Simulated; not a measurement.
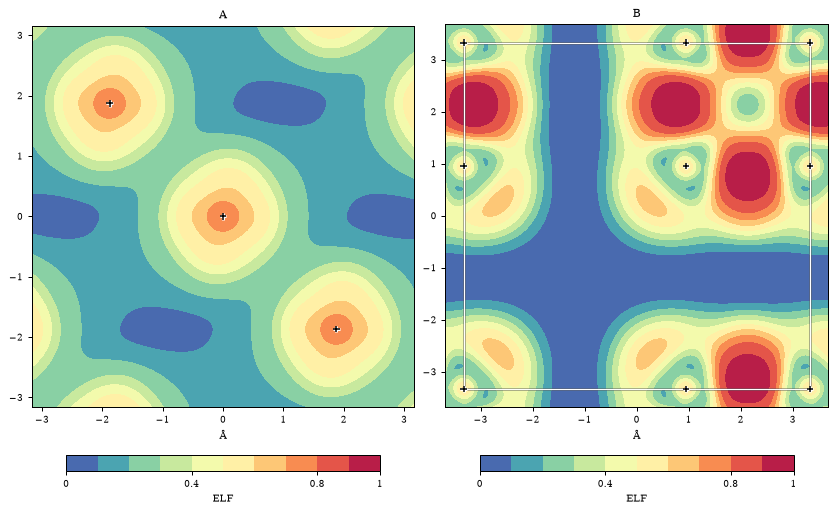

The electron localisation function of 2 systems, each on a plane through atoms (crosses mark nuclei in the plane).

Computed with an electronic-structure code, DFT r2SCAN, scalar-relativistic, plane waves, PAW.

System 1: Au, the (110) plane of the conventional cell. Space group R-3m; computed pressure about 18 GPa in this cell; computed without spin polarisation.

```xyz
3
Lattice="2.2929 0.0000 -2.2929 -2.2929 2.2929 0.0000 3.2559 3.2559 3.2559" Properties=species:S:1:pos:R:3 pbc="T T T"
Au    0.0000    0.0000    0.0000
Au    1.8496    1.8496   -0.4433
Au    1.4063    3.6992    1.4063
```

System 2: Si, the (001) plane of the conventional cell. Space group I4/mmm; a cell that goes back to a database of computed crystals (as listed there, or changed since), not necessarily the ambient phase.

```yaml
crystal:
  lattice:
    - [6.65466, 0.00000, 0.00000]
    - [0.00000, 6.65466, 0.00000]
    - [0.00000, 0.00000, 3.84376]
  atoms:
    - { symbol: Si, position: [0.17875, 0.17875, 0.00000] }
    - { symbol: Si, position: [0.67875, 0.67875, 0.50000] }
    - { symbol: Si, position: [0.32125, 0.32125, 0.50000] }
    - { symbol: Si, position: [0.82125, 0.82125, 0.00000] }
    - { symbol: Si, position: [0.82125, 0.17875, 0.00000] }
    - { symbol: Si, position: [0.32125, 0.67875, 0.50000] }
    - { symbol: Si, position: [0.17875, 0.82125, 0.00000] }
    - { symbol: Si, position: [0.67875, 0.32125, 0.50000] }
```

Which map belongs to which system?

Answer. Panel A is system 1, Au: the plane holds Au. Au–Au (2.65 Å): the ELF is about 0.25 at the midpoint: no localised pair shows between them. Panel B is system 2, Si: the plane holds Si.

Wall-clock times: r2SCAN single point, 29 s on one thread of Intel Xeon Platinum 8488C (Sapphire Rapids); r2SCAN cell relaxation (4 atoms), 1.8 min on one thread of Intel Xeon at 2.5 GHz (Skylake/Cascade Lake). Launch command: `dft run input.yaml --threads 1 --pin off --max-ram 2560MiB --backend cpu --events-out ev --progress --plain --runs-dir out`. Each time covers all that its run computed. The hosts were shared, so the times are rough. The program was a development build.
